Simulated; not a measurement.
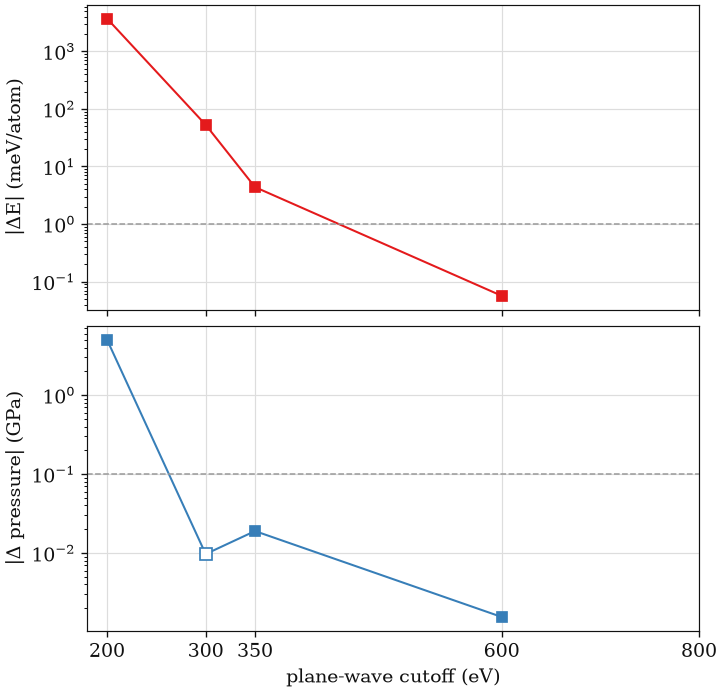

Scan of the plane-wave cutoff (density cutoff scaled with it).
Mo (Im-3m, 1 atom in the cell); the program, DFT, PBE, PAW with the program's default frozen-core files, scalar-relativistic; 16×16×16 k-mesh, Fermi–Dirac smearing of 0.05 eV.
ΔE is the free energy less its value at the largest setting, 800 eV.
Dashed lines or grey bands mark the tolerance: 1 meV/atom and 0.1 GPa.
On logarithmic panels, open markers lie below the reference value and filled ones above.
The pressure holds the program's Pulay correction for the finite basis; without it, low cutoffs would be much further off.

From which setting is the free energy converged to 1 meV/atom?

The free energy is within 1 meV/atom of the largest setting's value from 600 eV on. It is off by 3700 meV/atom at 200 eV, 53 meV/atom at 300 eV and 4.4 meV/atom at 350 eV (always above it). The smaller bases give higher energies, which fall towards the limit as the basis grows.

And the pressure, to 0.1 GPa?

The pressure is within 0.1 GPa of the largest setting's value from 300 eV on. It is off by 5 GPa at 200 eV.

Timing: 5 timed runs behind this took 2.1 to 4.5 s of wall time each (median 3 s), on one thread of Arm Neoverse V1. Launch command: `dft run input.yaml --threads 1 --pin off --max-ram 2048MiB --backend cpu --events-out ev --progress --plain --runs-dir out`. The hosts were shared, so the times are rough. The program was a development build.
